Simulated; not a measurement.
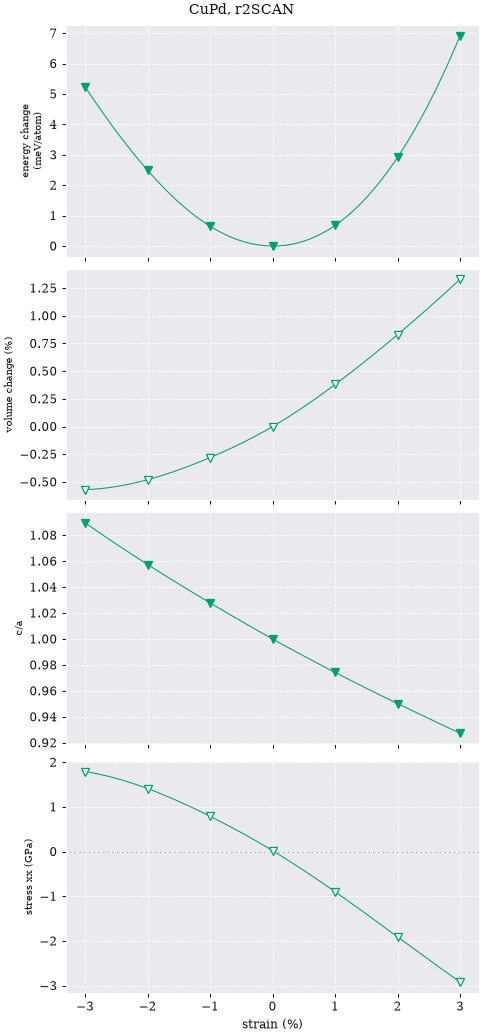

The plot gives the computed energy change, volume change, c/a and stress xx against strain for CuPd, space group Pm-3m (No. 221).

Structure:
```
CELL_PARAMETERS angstrom
2.97984 0.00000 0.00000
0.00000 2.97984 0.00000
0.00000 0.00000 2.97984
ATOMIC_POSITIONS crystal
Cu 0.00000 0.00000 0.00000
Pd 0.50000 0.50000 0.50000
```

How it was computed, with an electronic-structure code: energy, stress and cell of a relaxed crystal along a series of strains, atoms and what the cell freedom names relaxed within the symmetry; stress is positive in compression; plane waves with PAW datasets, Γ-centred k mesh; energies extrapolated to zero smearing. Level: r2SCAN, no spin polarisation.

wave cutoff 500 eV; k mesh 18×18×18; occupations Gaussian; smearing width 0.1 eV; strain kind biaxial in the ab plane; cell freedom length and tilt of c free.

The stress yy equals the stress xx.

> Is the starting structure at a minimum along this coordinate?

Yes: the energy rises on both sides of the starting structure, which is therefore a minimum along this path.

> How does the volume change vary with strain?

It rises from −0.57 % at strain −3 % to 1.33 % at 3 %.

The computed values:

```
strain (%)  energy change (meV/atom)  volume change (%)     c/a  stress xx (GPa)
        -3                      5.23              -0.57  1.0895             1.79
        -2                      2.49              -0.48  1.0574             1.41
        -1                      0.65              -0.28  1.0278             0.79
         0                      0.00               0.00  1.0000             0.02
         1                      0.68               0.38  0.9742            -0.90
         2                      2.92               0.83  0.9502            -1.91
         3                      6.92               1.33  0.9273            -2.92
```

Wall times with 2 atoms in the input: r2SCAN single point, 30 s on one thread of Arm Neoverse N1; r2SCAN cell relaxation (6 runs), 4.3 to 5.1 min each on one thread of Intel Xeon Platinum 8259CL (Skylake/Cascade Lake). Launch command: `dft run input.yaml --threads 1 --pin off --max-ram 2560MiB --backend cpu --events-out ev --progress --plain --runs-dir out`. Each time covers all that its run computed. The hosts were shared, so the times are rough. The program was a development build.
